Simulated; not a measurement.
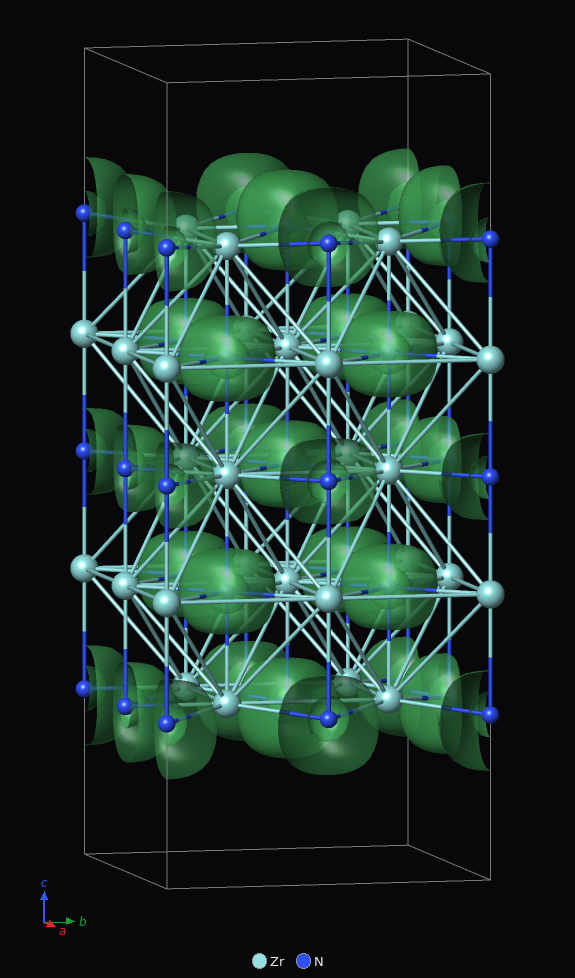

Figure 1: ZrN (slab). Isosurface of the electron localisation function at 0.65 (green), seen slightly off an axis. Core shells and regions of very low density are left out. Sticks mark near contacts.

Computed without spin polarisation.

Method: DFT PBEsol, scalar-relativistic, plane waves, PAW.

Where are the electrons localised?

The ELF exceeds this value in five regions wrapped around N (the valence shell of each), counted in one cell of 10 atoms. Counts are for one cell; the picture repeats the cell along the surface. Along the contacts the grid gives the following. Zr–N (2.17 Å): the ELF peaks at about 0.80 in the valence shell of N, 0.6 Å from its nucleus, and drops to about 0.20 between the two atoms: no shared electron pair shows on this line. Zr–Zr (3.14 Å): the ELF is about 0.15 at the midpoint; no shared electron pair shows on this line.

Does the calculation make it a metal, or give it a gap?

It has no gap at the Fermi level in this calculation.

Timing: the PBEsol relaxation behind this (10 atoms in its input) needed 3 min (wall time) on one thread of Intel Xeon Platinum 8375C (Ice Lake), with a peak memory of 0.58 GiB. The host was shared, and the program was a development build.
